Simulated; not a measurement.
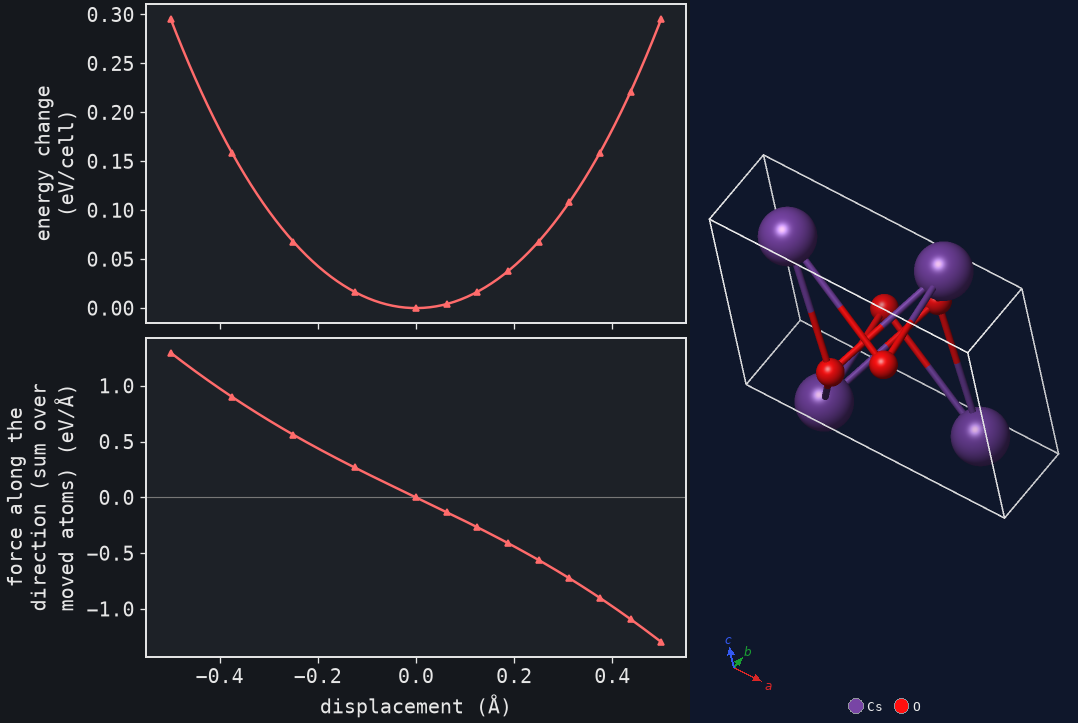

How it was computed, with an electronic-structure code: all atoms of one element of a crystal moved along a line, all else fixed, by plane-wave density functional theory with PAW datasets, free energies less that of the undisturbed cell; scalar-relativistic. Level: LDA, no spin polarisation.

wave cutoff 420 eV; k mesh 8×8×8; occupations Gaussian; smearing width 0.05 eV; k shift (0, 0, 0) (mesh steps); start as given; moved element Cs; direction (0, 0, 1) (Cartesian unit vector).

The given structure:
```
CELL_PARAMETERS angstrom
-2.16100 3.21500 3.75850
2.16100 -3.21500 3.75850
2.16100 3.21500 -3.75850
ATOMIC_POSITIONS crystal
Cs 0.25000 0.25000 0.00000
Cs 0.75000 0.75000 0.00000
O 0.62000 0.00000 0.62000
O 0.38000 0.00000 0.38000
```

Energy change and force along the direction (sum over moved atoms) against displacement for CsO, space group Immm (No. 71). The cell is drawn beside the plot.

The points at displacement −0.375, −0.125, 0.25 and 0.5 follow from computed ones by symmetry.

The energy rises on both sides of the starting structure, which is therefore the lowest of these points. The energy change is 0.2958 eV/cell at displacement −0.5000 Å and 0.2958 eV/cell at 0.5000 Å; the lowest computed point is at displacement 0.0000 Å (0.0000 eV/cell), and no other minimum shows. The force along the direction (sum over moved atoms) falls from 1.30 eV/Å at displacement −0.5000 Å to −1.30 eV/Å at 0.5000 Å, and changes sign near 0.00 Å. The harmonic force constant k (E = k x²/2 near the start) is 2.11 eV/Å².

Keep in mind: reference crystal is not relaxed.

Cost: 9 of the runs behind this (LDA single point; inputs of 4 atoms) took 14 to 22 s of wall time each (median 16 s), on one thread of Arm Neoverse V2. Launch command: `dft run input.yaml --threads 1 --pin off --max-ram 2560MiB --backend cpu --events-out ev --progress --plain --runs-dir out`. The hosts were shared, so the times are rough. The program was a development build.
